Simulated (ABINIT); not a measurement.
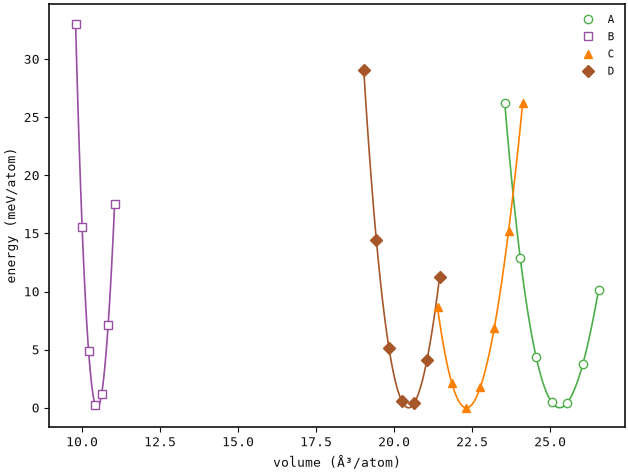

Plotted: energy against volume, with one curve for each compound, for AlN, GaP, HgS and ZnSe (all in space group F-43m (No. 216)). The labels are replaced by letters.

Calculation (ABINIT 10.8.3): plane-wave DFT, no spin polarisation; energies at scaled volumes of the given cell, shape and fractions fixed, counted from the fit's minimum, third-order Birch-Murnaghan fit. Level: revPBE with D3.

```csv
setting,value
occupations,Fermi–Dirac
smearing width,0.05 eV
potentials,JTH PAW PBE v2.0
```

Question: Which letter stands for which compound?

Answer: A: HgS; B: AlN; C: ZnSe; D: GaP.

Keep in mind: pressures at fixed basis lie under the slope of the energies; spin-orbit coupling left out, heavy elements (HgS); the cutoff is too low for a sound stress, which is left out (AlN, ZnSe).

Run times: 4 timed runs behind this (revPBE+D3 equation of state; inputs of 2 atoms) took 52 s to 3.3 min of wall time each, on one thread of Arm Neoverse V1 or Arm Neoverse V2. Launch command: `abinit run.abi > log 2>&1`. The hosts were shared with other jobs, which can slow a run.
